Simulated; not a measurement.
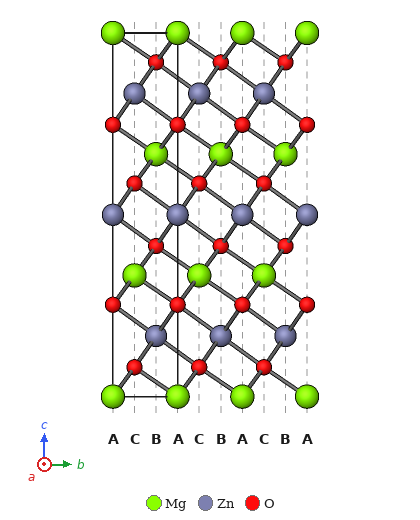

Projection along an edge of the hexagonal mesh, stacking direction c upwards. The dashed lines mark the three columns A (0, 0), B (1/3, 2/3) and C (2/3, 1/3). The sequence starts with the first layer at or above the cell's origin.

System MgZnO2; source of the atomic positions: coordinates from a relaxation with DFT, PBE, plane waves, PAW.

Q: Read off the stacking sequence over one period.

A: Mg(A) – O(C) – Zn(B) – O(A) – Mg(C) – O(B) – Zn(A) – O(C) – Mg(B) – O(A) – Zn(C) – O(B) (twelve layers in 14.80 Å).

Q: How are the O layers alone stacked?

A: O layers alone: CABCAB, the cubic close-packed type.

Q: Which positions between or in the O layers do the other atoms fill?

A: Zn: three octahedral sites; Mg: three octahedral sites (per hexagonal cell).

Timing: a run of the PBE relaxation behind this (4 atoms in its input) took 3.1 s of wall time on 2 threads of AMD EPYC 9R45 (Zen 5), with a peak memory of 0.44 GiB. The host was shared with other jobs. The program was a development build.
